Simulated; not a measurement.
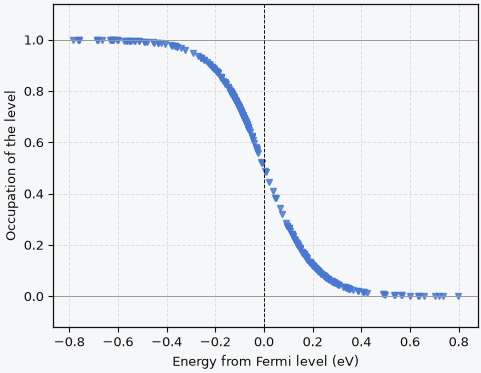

Occupations of the one-electron levels of the k mesh against their energy, from a run on NdAl, space group Pm-3m (No. 221), 2 atoms in the cell, with the program.

Question: Which smearing scheme was used (Fermi-Dirac, Gaussian, Methfessel-Paxton or cold), and about what width?

Answer: Fermi-Dirac smearing with a width of 0.1 eV. The occupations stay between 0 and 1 and have long exponential tails; the slope at the Fermi level is 1/(4 × width).

Timing: the run behind this (2 atoms in its input) took 39 s on one thread of Arm Neoverse V2. The host was shared, and the program was a development build.
